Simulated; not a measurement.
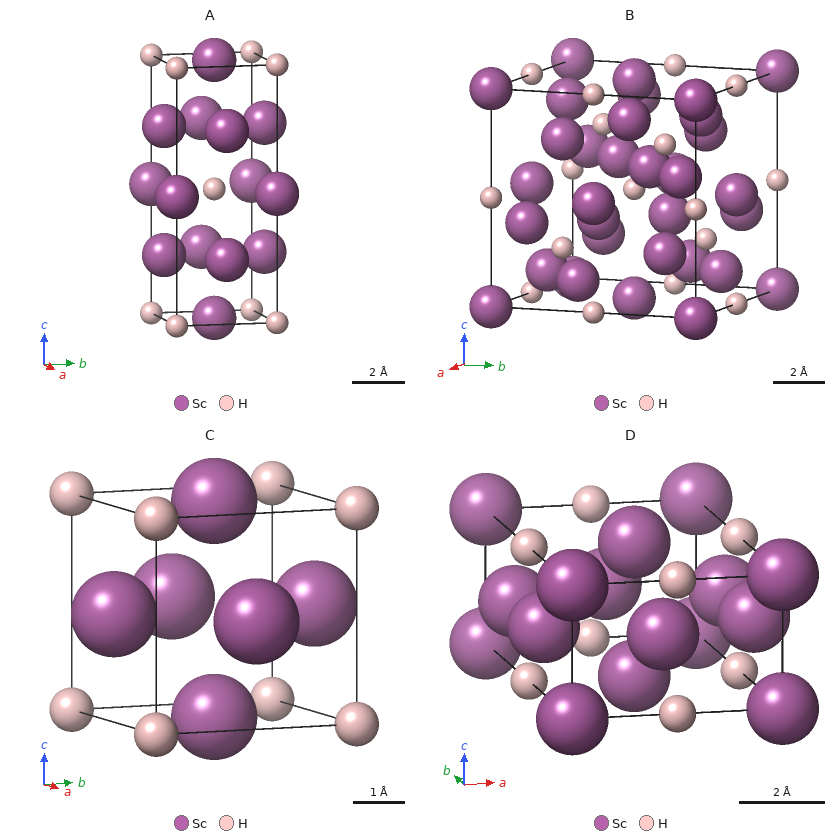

Four structures of Sc$_{3}$H, each relaxed to rest (conventional cells in solid outline, small ones repeated, each panel with its own scale). Method: DFT PBE, scalar-relativistic, plane waves, PAW, without spin polarisation.

### Give the type and space group of each panel.

A: 8 atoms a cell on a body-centred tetragonal lattice, I4/mmm; B: 32 atoms a cell on a face-centred cubic lattice, Fd-3m; C: Cu₃Au (L1₂) type, Pm-3m; D: 8 atoms a cell on a base-centred orthorhombic lattice, Cmmm.

### Which of these is lowest in energy, and how far above it do the others lie?

D, then B (+153 meV/atom), A (+773 meV/atom) and C (+843 meV/atom), energies at zero smearing.

### Collect the results in a table.

| panel | structure | E − E(lowest) (meV/atom) | volume (Å³/atom) | gap (eV) |
| --- | --- | --- | --- | --- |
| D | Cmmm | 0 | 18.3 | metal |
| B | Fd-3m | 153 | 21.1 | metal |
| A | I4/mmm | 773 | 20.4 | metal |
| C | Pm-3m | 843 | 20.4 | metal |

Some of these may be structure types tried for this composition rather than known phases, and the most stable form need not be among them. Gaps are taken on the k-mesh, the band path or extra points of each run.

Timing: 4 timed runs behind this (PBE cell relaxation; inputs of 4 to 8 atoms) needed 13 to 96 s of wall time each, on 1 to 2 threads of various Arm Neoverse and Intel Xeon processors. The hosts were shared, so the times are rough. The program was a development build.
